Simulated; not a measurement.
## Geometry relaxation of ScPt

System: ScPt (2 atoms in the cell).
Method: DFT PBEsol, scalar-relativistic, plane waves, PAW, no spin polarisation.

The structure derives from an entry of the Crystallography Open Database. Figures and captions count atoms from 1; the log counts them from 0 in places.

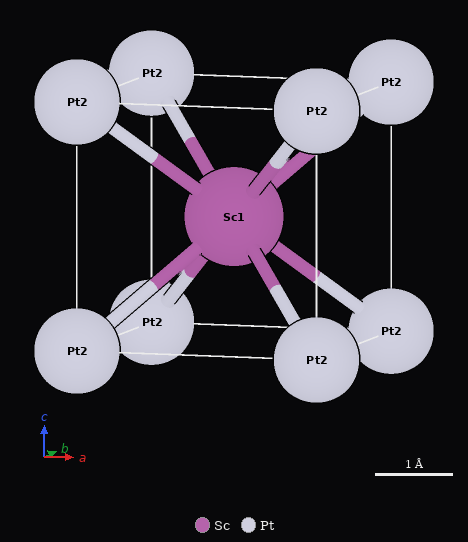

**Figure 1.** The structure as given in the input (ball-and-stick view of the cell of the calculation, seen slightly off an axis; atoms are numbered from 1 in the order of the input).

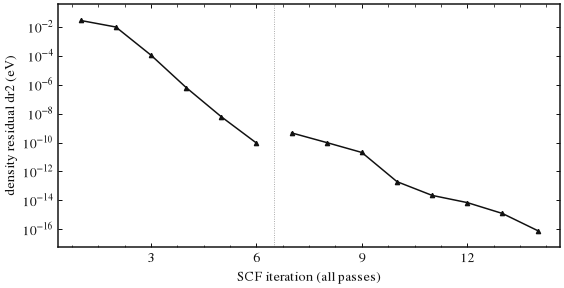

**Figure 2.** Convergence of the self-consistent field: density residual dr2 against the SCF iteration. The dotted lines part the SCF passes of the relaxation: geometry steps, rejected trials and re-solves on a re-selected basis. The passes take 6 and 8 iterations.

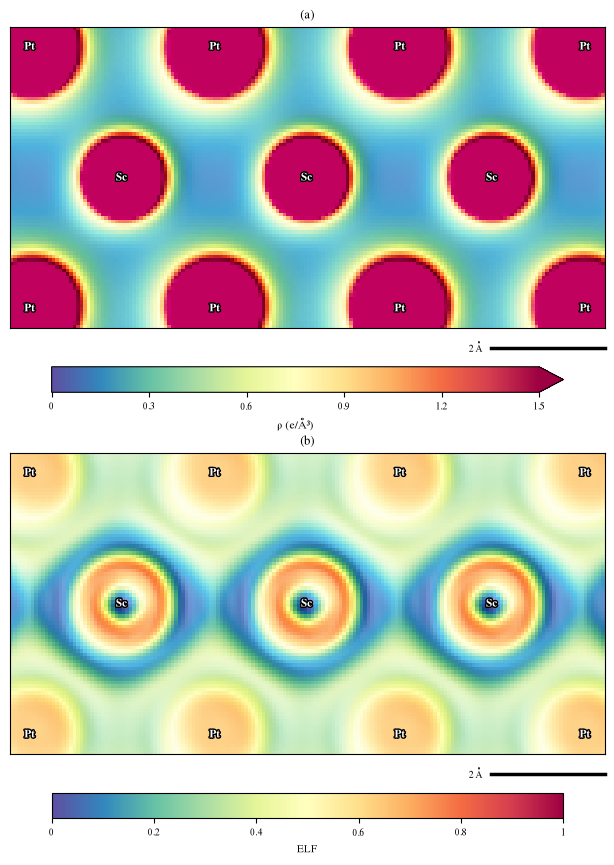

**Figure 3.** (a) valence electron density; (b) electron localisation function on the (101̄) plane of the conventional cell. The plane passes through Sc and Pt nuclei. Sc–Pt (2.82 Å): the density is about 0.28 e/Å³ at the midpoint, with its minimum of 0.24 e/Å³ about 1.2 Å from Sc; the ELF is about 0.30 at the midpoint, which marks a largely ionic contact. Away from the nuclei the density in this plane falls to 0.11 e/Å³ at its lowest. The strong features right at Sc and Pt lie inside the PAW spheres (semicore, d or f shells) and say nothing about bonding. The fields are those of the smooth PAW valence density.

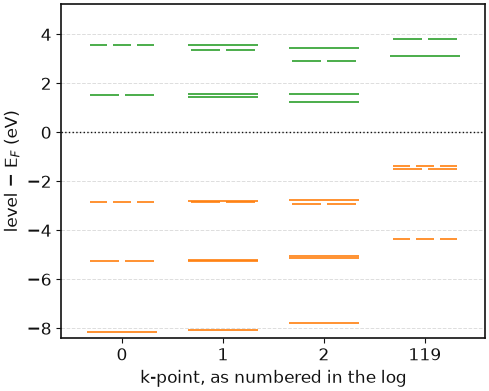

**Figure 4.** Kohn–Sham levels near the Fermi level (dotted) at the few k-points that the log prints; levels within 0.02 eV of each other stand side by side. The system is metallic on the full mesh.

The input that produced these results follows, with the program's output.

**The input**
```yaml
crystal:
  lattice:
    - [3.2602699476, 0.0, 0.0]
    - [0.0, 3.2602699476, 0.0]
    - [0.0, 0.0, 3.2602699476]
  atoms:
    - { symbol: Sc, position: [0.5, 0.5, 0.5] }
    - { symbol: Pt, position: [0.0, 0.0, 0.0] }
basis:
  ecutwfc: 420
kpoints:
  mp_grid: { grid: [14, 14, 14] }
hamiltonian:
  xc: pbesol
scf:
  occupations: { method: fermi_dirac, width: 0.15 }
output:
  forces: true
  stress: true
  eigenvalues: true
  write_density: true
  write_potential: true
  elf: true
  volumetric_format: npy
relax:
  adjacent_minimum: "off"
  f_tol: 0.001
  max_steps: 60
  cell: { stress_tol: 0.01 }
```

Launch command:
```bash
dft run input.yaml --threads 1 --pin off --max-ram 2560MiB --backend cpu --events-out ev --progress --plain --runs-dir out
```

**What the program printed**
```
band count auto-derived: 20 (N_el = 29.0; filled up to band 15; 19 by the electrons, moments and atoms)
Engine: dft, aarch64-unknown-linux-gnu
Pseudopotentials: kind: paw
Pseudopotential: Sc, paw, valence charge 11, recommended cutoff 420 eV (normal), Sc.paw
Pseudopotential: Pt, paw, valence charge 18, recommended cutoff 420 eV (normal), Pt.paw
Functional definition: PBEsol
  exchange = pbesol_x
  correlation = pbesol_c
Crystal: 2 atoms, lattice volume = 34.655 Å³
Basis set: ecut = 420 eV, 691 PW (Γ), exchange–correlation on 48×48×48 points (8 copies of the dense FFT grid, shifted against one another)
Bands: 20, of which v1, the nominal top of the filled ones, is band 15 counted from 1 (14 counted from 0)
Symmetry: 48 space group operations
Space group: Pm-3m (ITA 221), of the structure as read, at distance tolerance 3.3e-5 Å
k-points: 120 of 2744
Non-local potential: Sc, projectors of the file, l = 0: 3, l = 1: 2, l = 2: 3, l = 3: 1
Non-local potential: Pt, projectors of the file, l = 0: 3, l = 1: 2, l = 2: 2, l = 3: 1
PAW form: soft (Blöchl's): semilocal exchange-correlation on the pseudo side does not see the compensation charge
PAW frozen core: Sc, regenerated for the run's functional, and the local potential with it (the file was generated under x = pbe(κ = 0.804, μ = 0.2195149727645171), c = pbe(β = 0.06672455060314922))
PAW frozen core: Pt, regenerated for the run's functional, and the local potential with it (the file was generated under x = pbe(κ = 0.804, μ = 0.2195149727645171), c = pbe(β = 0.06672455060314922))
PAW one-centre angular grid: Sc, 590 points (default); XC on 64 Gauss nodes
PAW one-centre angular grid: Pt, 590 points (default); XC on 64 Gauss nodes
Initial density: superposition of atomic densities (neutral atoms: chi_scale 0, normalization atom), corrected by the library's trained network
Initial wavefunctions: pseudopotential atomic-orbital guess
Functional: x = pbesol(κ = 0.804, μ = 0.12345679012345678), c = pbesol(β = 0.046)
SCF iter   1: F=—  HF=-14497.654971 eV  |F-HF|=—  |Δ(HF+E_count)|=         —  Δρ=7.80e-3  dr2=2.75e-2  ethr=1.77e-3  ⟨swp⟩=4.3  Hψ=9262  notcnv=0
preconditioner: auto → none  [metal: Δε(μ)=0.033 eV  Ē_g=6.228 eV  σ=0.150 eV  W_gap=0.06  n_scr=6 (ndim 8)  ℏωp=22.7 eV  f_vac=0.000  D(μ)=1.23/eV (n_scr^D=6)  sad-step TF]
SCF iter   2: F=—  HF=-14497.651178 eV  |F-HF|=—  |Δ(HF+E_count)|=   3.79e-3  Δρ=4.42e-3  dr2=9.74e-3  ethr=9.48e-5  ⟨swp⟩=1.0  Hψ=3361  notcnv=0
SCF iter   3: F=—  HF=-14497.649187 eV  |F-HF|=—  |Δ(HF+E_count)|=   1.99e-3  Δρ=4.27e-4  dr2=1.10e-4  ethr=3.36e-5  ⟨swp⟩=2.1  Hψ=2958  notcnv=0
SCF iter   4: F=—  HF=-14497.649182 eV  |F-HF|=—  |Δ(HF+E_count)|=   4.81e-6  Δρ=4.56e-5  dr2=6.38e-7  ethr=3.81e-7  ⟨swp⟩=1.9  Hψ=2826  notcnv=0
SCF iter   5: F=—  HF=-14497.649186 eV  |F-HF|=—  |Δ(HF+E_count)|=   4.29e-6  Δρ=5.28e-6  dr2=6.10e-9  ethr=2.20e-9  ⟨swp⟩=3.0  Hψ=4865  notcnv=0
SCF iter   6: F=-14497.649186 eV  HF=-14497.649186 eV  |F-HF|=6.91e-11  |Δ(HF+E_count)|=   1.21e-9  Δρ=7.02e-7  dr2=9.28e-11  ethr=2.10e-11  ⟨swp⟩=3.8  Hψ=11731  notcnv=0
SCF 1 converged in 6 iterations: F = -14497.649186 eV  dr2 = 9.28e-11
  greatest PAW one-centre occupation: 1.000 electrons in one spin orbital (limit 2), on the Pt atom at site 1 (counted from 0), in its partial waves of l = 0
relax step   1: F+E_penalty+E_count = -14497.64918648 eV  Δ(F+E_penalty+E_count) = +0.000e0 eV  max|allowed force component| = 3.024e-30 eV/Å  Δτ_max = 0.0000 Å  P = +0.002 GPa  Ω = 34.655 Å³  (6 SCF iters, dr2 threshold 1.00e-7 eV, accepted)
Initial density: handed on by an earlier stage of this run
Initial wavefunctions: pseudopotential atomic-orbital guess (no wavefunctions were taken with the density)
iter 1 solved again at ethr=5.03e-9 eV; its pass at ethr=3.10e-3 eV (dr2=1.46e-6 eV) is discarded
SCF iter   1: F=—  HF=-14497.649184 eV  |F-HF|=—  |Δ(HF+E_count)|=         —  Δρ=1.01e-6  dr2=4.66e-10  ethr=5.03e-9  ⟨swp⟩=3.3  Hψ=16626  notcnv=0
preconditioner: auto → none  [metal: Δε(μ)=0.041 eV  Ē_g=6.244 eV  σ=0.150 eV  W_gap=0.07  n_scr=6 (ndim 8)  ℏωp=22.7 eV  f_vac=0.000  D(μ)=1.21/eV (n_scr^D=6)]
SCF iter   2: F=—  HF=-14497.649186 eV  |F-HF|=—  |Δ(HF+E_count)|=   1.99e-6  Δρ=6.27e-7  dr2=1.00e-10  ethr=1.61e-12  ⟨swp⟩=2.4  Hψ=4393  notcnv=0
SCF iter   3: F=—  HF=-14497.649186 eV  |F-HF|=—  |Δ(HF+E_count)|=  2.18e-11  Δρ=3.39e-7  dr2=2.06e-11  ethr=3.46e-13 (applied; sched 1.00e-12)  ⟨swp⟩=1.5  Hψ=2788  notcnv=0
iter 4 did not close the SCF: its close was put off for the readings that it lacked (scf_convergence_deferred on its scf_iter line)
SCF iter   4: F=-14497.649186 eV  HF=-14497.649186 eV  |F-HF|=5.46e-12  |Δ(HF+E_count)|=  9.09e-12  Δρ=3.05e-8  dr2=1.98e-13  ethr=7.11e-14 (applied; sched 1.00e-12)  ⟨swp⟩=2.2  Hψ=3642  notcnv=0
iter 5 did not close the SCF: its close was put off for the readings that it lacked (scf_convergence_deferred on its scf_iter line)
SCF iter   5: F=-14497.649186 eV  HF=-14497.649186 eV  |F-HF|=1.82e-12  |Δ(HF+E_count)|=  5.46e-12  Δρ=8.36e-9  dr2=2.22e-14  ethr=2.76e-15 (applied; sched 1.00e-12)  ⟨swp⟩=1.0  Hψ=2400  notcnv=0
iter 6 did not close the SCF: its close was put off for the readings that it lacked (scf_convergence_deferred on its scf_iter line)
SCF iter   6: F=-14497.649186 eV  HF=-14497.649186 eV  |F-HF|=3.64e-12  |Δ(HF+E_count)|=    0.00e0  Δρ=4.33e-9  dr2=7.06e-15  ethr=2.76e-15 (applied; sched 1.00e-12)  ⟨swp⟩=1.0  Hψ=2400  notcnv=0
iter 7 did not close the SCF: its close was put off for the readings that it lacked (scf_convergence_deferred on its scf_iter line)
SCF iter   7: F=-14497.649186 eV  HF=-14497.649186 eV  |F-HF|=1.82e-12  |Δ(HF+E_count)|=  3.64e-12  Δρ=1.78e-9  dr2=1.25e-15  ethr=2.76e-15 (applied; sched 1.00e-12)  ⟨swp⟩=1.0  Hψ=2400  notcnv=0
SCF iter   8: F=-14497.649186 eV  HF=-14497.649186 eV  |F-HF|=0.00e0  |Δ(HF+E_count)|=  3.64e-12  Δρ=4.68e-10  dr2=8.22e-17  ethr=1.00e-12  ⟨swp⟩=1.0  Hψ=5280  notcnv=0
SCF 2 converged in 8 iterations: F = -14497.649186 eV  dr2 = 8.22e-17
relax step   2: F+E_penalty+E_count = -14497.64918648 eV  Δ(F+E_penalty+E_count) = -5.821e-11 eV  max|allowed force component| = 3.944e-30 eV/Å  Δτ_max = 0.0000 Å  P = +0.002 GPa  Ω = 34.655 Å³  stress off target by 2.25e-3 GPa  SCF on the basis re-selected at this cell (its energy is not comparable with the rows above)  (8 SCF iters)
basis re-selected at this cell: Δ(F+E_penalty+E_count) = -5.821e-11 eV, ΔP = -0.000 GPa vs the last step (what re-selecting the basis moved, of the pressure what is left beyond the Pulay correction that the steps carried, after the strain that the cell walked since its last selection, with what the two solves' SCF thresholds leave and, on support functions, any second-order correction that the steps lacked; it is no measure of the basis error at this ecutwfc). This SCF's stress stands 2.25e-3 GPa from its target on what of the cell is left free (relax.cell.stress_tol is 1.00e-2 GPa) and its largest allowed force component is 3.94e-30 eV/Å (relax.f_tol is 1.00e-3 eV/Å): within both
SCF converged after 8 iterations
Free energy (F): -14497.649186 eV
Harris-Foulkes:  -14497.649186 eV  (|F-HF|=0.00e0)
Internal energy: -14497.557634 eV  (E = F + TS)
E sigma→0 (E₀):  -14497.603410 eV
Entropy (-TS):   -0.091552 eV (-45.776 meV/atom)
Fermi energy:    17.203447 eV
--- Per-component energies (eV) ---
  E_band       = -330.480979
  E_kinetic    = 902.103523
  E_local      = -2486.377492  (includes V_loc(G=0)·N_el)
  E_nonlocal   = 284.712641
  E_hartree    = 905.315043
  E_xc         = -365.813846
  E_vxc        = -433.757477  (∫ρ·V_xc dr)
  E_paw        = -10248.355766  (= ΣΔE_a)
  E_vpaw       = -407.792450  (= ΣTr[D̂ρ^β])
  E_aug_tail   = 0.000189  (compensation charges beyond the density's cutoff)
  E_ewald      = -3489.557933
  E_core_change = 0.416006  (= ΣΔE_core)
  E_smearing   = -0.091552  (= −TS)
  E_closure    = -0.000000  (closes the sum)
  Σ components = -14497.649186   (vs F -14497.649186, Δ=0.00e0)
--- Forces (eV/Å), atoms counted from 1 ---
  atom   1  Sc     0.00000000     0.00000000     0.00000000
  atom   2  Pt    -0.00000000    -0.00000000     0.00000000
  max |Σ_I F_I| component: 4.73e-30 eV/Å
--- Stress (GPa, compression-positive) ---
        0.002253       0.000000       0.000000
        0.000000       0.002253       0.000000
        0.000000       0.000000       0.002253
  P = ⅓ Tr σ = 0.0023 GPa (0.023 kbar)
--- Band table (eV; the first three rows and the last of 120) ---
  k-point 0: bands = ["-81.4722", "-35.6390", "-35.6390", "-35.6390", "-32.3053", "-10.9253", "-10.9253", "-10.9253", "9.0494", "11.9311", "11.9311", "14.3692", "14.3692", "14.3692", "18.7322", "18.7322", "20.7874", "20.7874", "20.7874", "24.5425"]
  k-point 1: bands = ["-81.4721", "-35.6412", "-35.6388", "-35.6388", "-32.3037", "-10.9383", "-10.9248", "-10.9248", "9.1442", "11.9651", "11.9917", "14.3478", "14.3478", "14.3874", "18.6588", "18.7505", "20.5763", "20.5763", "20.7506", "24.1392"]
  k-point 2: bands = ["-81.4720", "-35.6475", "-35.6383", "-35.6383", "-32.2993", "-10.9744", "-10.9232", "-10.9232", "9.4214", "12.0638", "12.1670", "14.2887", "14.2887", "14.4391", "18.4509", "18.7760", "20.1010", "20.1010", "20.6467", "23.2065"]
  k-point 119: bands = ["-81.4696", "-35.6705", "-35.6705", "-35.6705", "-32.2403", "-11.1188", "-11.1188", "-11.1188", "12.8608", "12.8608", "12.8608", "15.6866", "15.6866", "15.8109", "15.8109", "15.8109", "20.3254", "21.0225", "21.0225", "26.2229"]
--- Relaxed structure (1 steps of the walk, 1 accepted, 1 SCFs on fresh bases) ---
  F+E_penalty+E_count = -14497.64918648 eV   max|allowed force component| = 3.944e-30 eV/Å   (the final SCF, on the basis selected at the relaxed cell)
  cell:  # Å, volume = 34.6546 Å³
    - [3.2602699476, 0.0, 0.0]
    - [0.0, 3.2602699476, 0.0]
    - [0.0, 0.0, 3.2602699476]
  atoms:
    - { symbol: Sc, position: [0.5, 0.5, 0.5] }
    - { symbol: Pt, position: [0.0, 0.0, 0.0] }
```

**Trajectory as extended XYZ (Å, eV, eV/Å), 2 frames, from step=1 to step=2**
```
2
Lattice="3.2603 0.0000 0.0000 0.0000 3.2603 0.0000 0.0000 0.0000 3.2603" Properties=species:S:1:pos:R:3:forces:R:3 step=1 energy=-14497.64919 pressure_GPa=0.00
Sc    1.6301    1.6301    1.6301    0.0000   0.0000   0.0000
Pt    0.0000    0.0000    0.0000    0.0000   0.0000   0.0000
2
Lattice="3.2603 0.0000 0.0000 0.0000 3.2603 0.0000 0.0000 0.0000 3.2603" Properties=species:S:1:pos:R:3:forces:R:3 step=2 energy=-14497.64919 pressure_GPa=0.00
Sc    1.6301    1.6301    1.6301    0.0000   0.0000   0.0000
Pt    0.0000    0.0000    0.0000    0.0000   0.0000   0.0000
```

**Summary**

| quantity | value |
| --- | --- |
| outcome | converged |
| space group (tolerance 0.01 Å) | Pm-3m (221) |
| electrons treated | 29 |
| free energy | −14497.6492 eV |
| Fermi energy | 17.203 eV |
| gap on the k-point mesh | none (metallic) |
| pressure | 0.00 GPa |
| final volume | 34.65 Å³ |
| largest force (length of the vector) at the end | under 0.001 eV/Å |
| final cell | a = 3.260 Å, b = 3.260 Å, c = 3.260 Å, α = 90.00°, β = 90.00°, γ = 90.00° |
| hardware | 1 thread of Arm Neoverse V2, 24 GiB of memory available, shared host |
| wall time | 8.5 s |
| peak memory | 0.38 GiB |

**Notes**

Results for this metal are sensitive to the k-point mesh. Spin–orbit coupling is left out, which matters for Pt.
